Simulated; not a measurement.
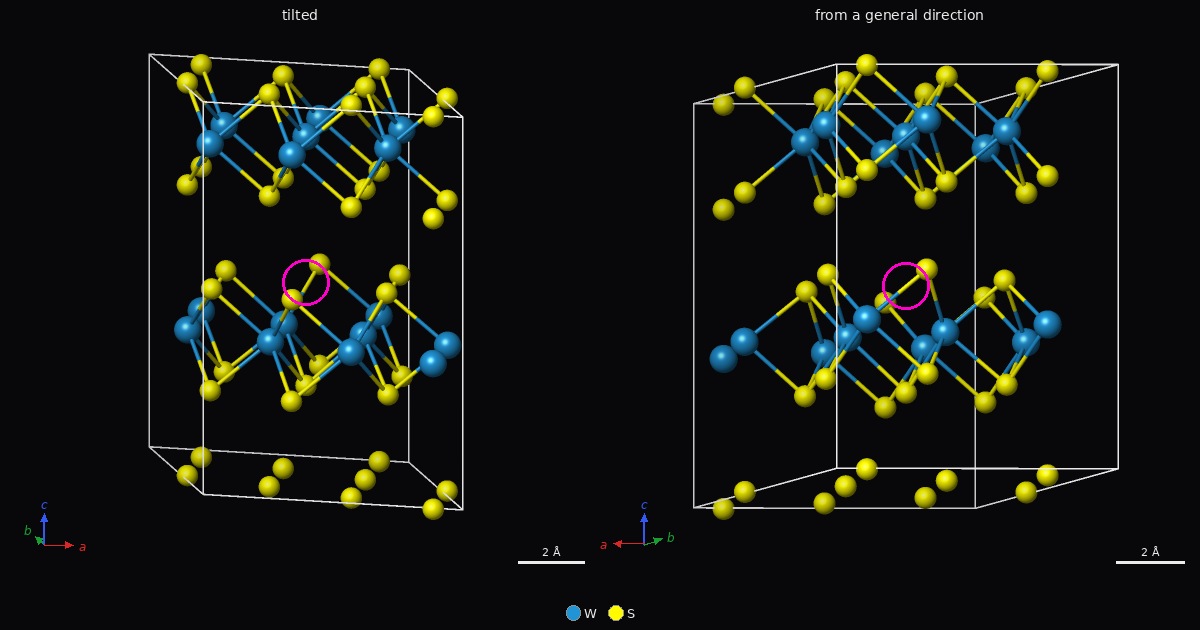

This ball-and-stick model is shown slightly off an axis and from a general direction. The frame is the supercell; atoms at its boundary are shown with their periodic copies. The host is WS$_{2}$, in a cell of 42 sites, and the cell carries a charge of -1. A ring marks the defect's site.

Question: Where does the cell differ from the host, and how?

Answer: A sulfur vacancy. Around the empty site lie three W at about 2.4 Å.

Electronic-structure method: DFT PBE+D3(BJ), scalar-relativistic, plane waves, PAW. Parameters: an energy cutoff of 420 eV, the zone sampled with 2×2×2 points, Gaussian smearing of 0.01 eV, collinear spins.

Question: Does the calculation give a net moment?

Answer: Yes, a net moment of 1.0 μB per cell in this solution, though bands are partly filled on the k-mesh, so it needn't be a moment of the defect.

The atoms were relaxed in the host's cell with the program, DFT PBE+D3(BJ), scalar-relativistic, plane waves, PAW.

The PBE+D3(BJ) relaxation behind this (41 atoms in its input) needed 1.8 min on 4 threads of Arm Neoverse V1, with a peak memory of 3.4 GiB. The machine was shared, so the time is rough. The program was a development build.
